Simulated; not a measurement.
**A Fermi-surface study of TiAs (space group P6_3/mmc, No. 194)**

```xyz
4
Lattice="3.6802 0.0000 0.0000 -1.8401 3.1871 0.0000 0.0000 0.0000 6.0237" Properties=species:S:1:pos:R:3 pbc="T T T"
Ti    0.0000    0.0000    3.0118
Ti    0.0000    0.0000    0.0000
As    1.8401    1.0624    4.5178
As    0.0000    2.1248    1.5059
```

The calculation used DFT PBE, scalar-relativistic, plane waves, PAW; levels and slopes on a dense k mesh at the converged density. No spin polarisation. The levels come from a k mesh of 36×36×16 points. Unrelaxed database geometry. The cell comes from a database of computed structures, not from a measurement.

### 1. The sheets

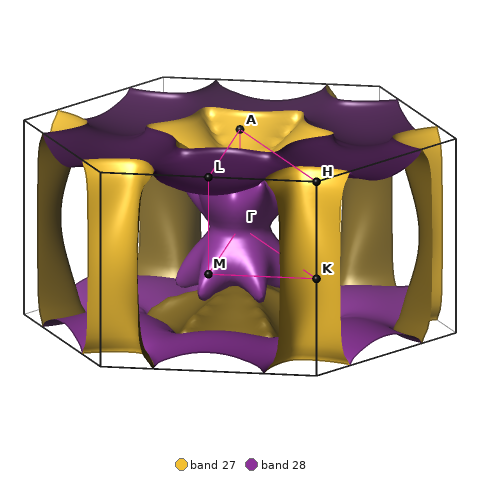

The figure shows the computed Fermi surface of this crystal. Each colour is one band. The brighter face of a sheet looks towards empty states.

Summarise the topology of this Fermi surface.

Answer. Two bands cross the Fermi level; this is a three-dimensional metal.

Band 27: one hole pocket centred at A (3.4 % of the zone) and two open hole tubes parallel to Γ–A.
Band 28: one electron pocket centred at Γ (2.8 % of the zone) and an open sheet between a empty part that runs through the repeated zones in all directions and a filled one that does so in two.
A pocket cut by a face of the zone is counted once with the part on the opposite face.
The shape of the surface of band 28 changes its kind within 0.05 eV of this level, so small parts may appear, vanish, join or separate.

How large are the density of states and the plasma frequency?

Answer. The density of states at the Fermi level is 3.4 states/eV per primitive cell. The intraband plasma frequencies along the cartesian axes x, y and z of the cell as given are 2.7, 2.7 and 3.9 eV.

### 2. Cuts and bands

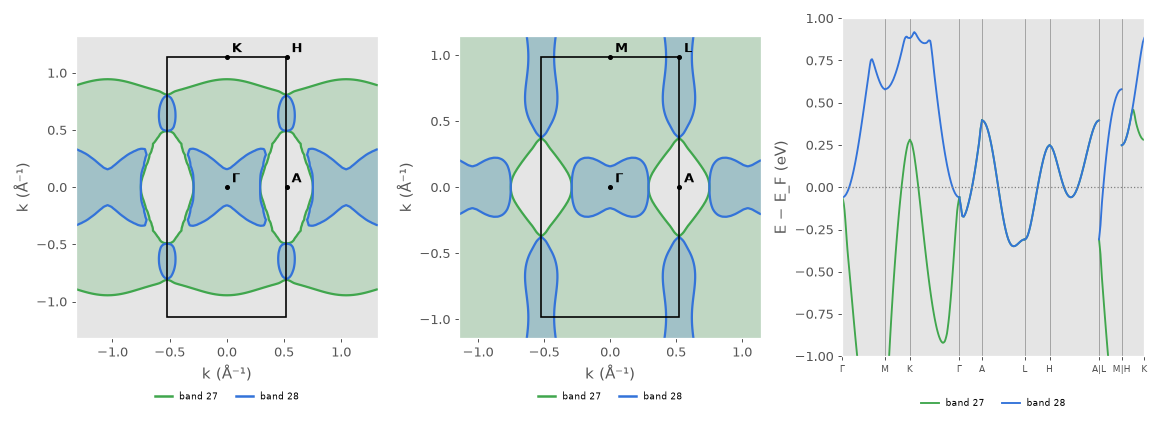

This crystal: cuts through the Fermi surface in the plane through Γ, A and K and the plane through Γ, A and M, filled states shaded, and the bands that cross the Fermi level.

For each band, read its level at the labelled points (eV from the Fermi level).

Answer.
```csv
band,Γ,A,K,H,M,L
band 27,−0.06,+0.40,+0.28,+0.25,below,−0.31
band 28,−0.06,+0.40,+0.88,+0.25,+0.58,−0.31
```

Negative values are filled states; "above" and "below" lie outside the plotted window.

### 3. Weight on the atoms

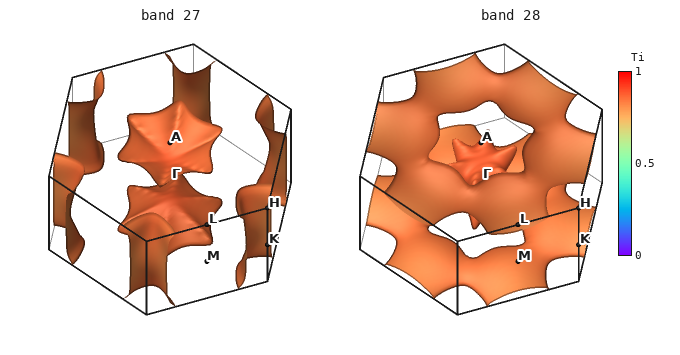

Fermi surface of this crystal, coloured by the weight of the states on Ti (Voronoi cells).

How much Ti character do the sheets have, and what else?

Answer. Band 27 and band 28: Ti (84 %) and As (16 %).

### 4. Nesting

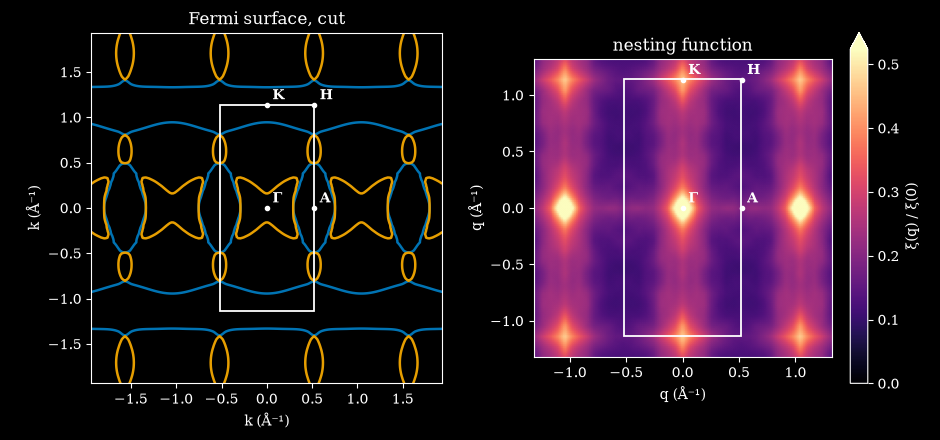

This crystal: a cut of the Fermi surface and the nesting function ξ(q) = Σ δ(ε_k) δ(ε_k+q) over all sheets (each δ a Gaussian as wide as the level changes between mesh points, at least 0.03 eV; heights depend on it), both in the plane through Γ, A and K.

Where is the strongest nesting away from q = 0?

Answer. The highest maximum lies at K, at q = (0.33, 0.33, 0.00) in units of the primitive reciprocal vectors. It reaches 0.48 of the value at q = 0, against a mean of 0.18. A peak of ξ alone doesn't prove an instability there.

A magnetic state wasn't tried and may lie lower. Necks and pockets thinner than about two mesh steps aren't resolved, so separate pockets may in truth be joined.

Time for the whole run: 2.3 min on 1 thread of Arm Neoverse V1 (shared host), peak memory 1.3 GiB.
